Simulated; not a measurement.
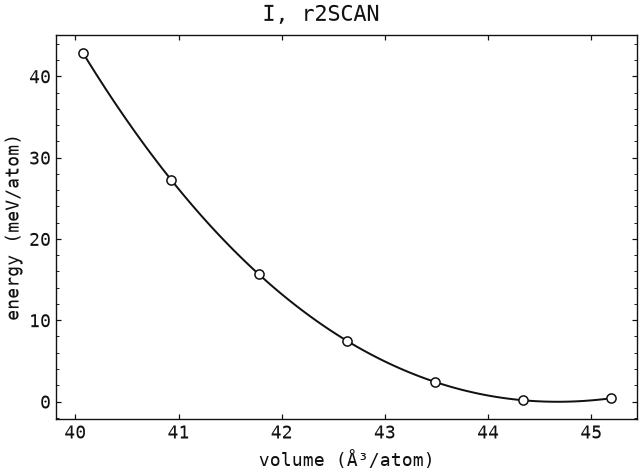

The picture above shows the energy against volume for I, space group Cmce (No. 64).

Structure:
```
CELL_PARAMETERS angstrom
3.63503 -2.39502 0.00000
3.63503 2.39502 0.00000
0.00000 0.00000 9.79344
ATOMIC_POSITIONS crystal
I 0.64930 0.35070 0.38440
I 0.14930 0.85070 0.11560
I 0.35070 0.64930 0.61560
I 0.85070 0.14930 0.88440
```

How it was computed, with an electronic-structure code: all-electron LAPW DFT, no spin polarisation; energies at scaled volumes of the given cell, shape and fractions fixed, counted from the fit's minimum, third-order Birch-Murnaghan fit. Level: r2SCAN.

```
         setting                                   value
          k mesh                                   7×7×3
     occupations                             Fermi–Dirac
  smearing width                                 0.05 eV
      potentials  all electron LAPW, scalar relativistic
program settings               basis error eV/atom 0.002
```

This calculation gives: equilibrium volume 44.67 Å³/atom and bulk modulus 23.5 GPa.

Now the level changes from r2SCAN to PBEsol. What happens?

The equilibrium volume falls from 44.67 to 42.77 Å³/atom (−4.3 %) and the bulk modulus rises from 23.5 to 24.4 GPa (+3.8 %).

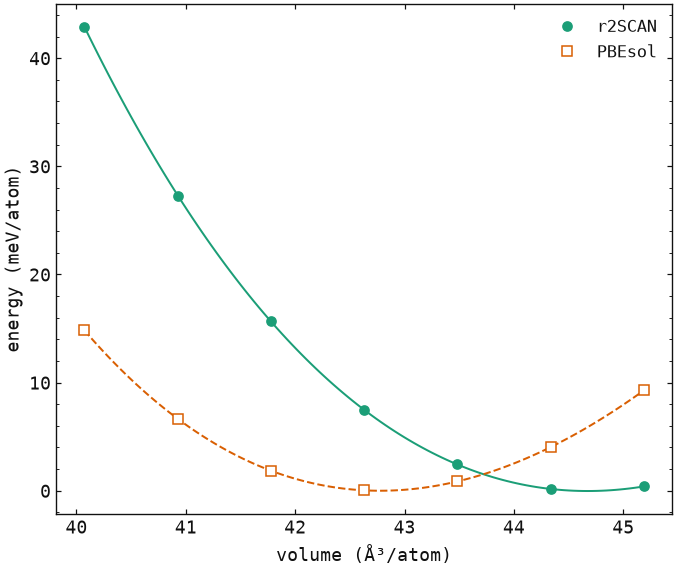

The two results together.

For both, limits of the calculation: the atomic fractions, and in a volume scan the shape, are frozen while scaling, which makes layered, chain and framework solids too stiff.

V0 and the bulk modulus come from third-order Birch–Murnaghan fits.

Wall time of the runs with 4 atoms in the input: r2SCAN equation of state, 3.3 min on 2 threads of Arm Neoverse V2; PBEsol equation of state, 4 min on 2 threads of Arm Neoverse V1. Each time covers all that its run computed. The hosts were shared, and the program was a development build.
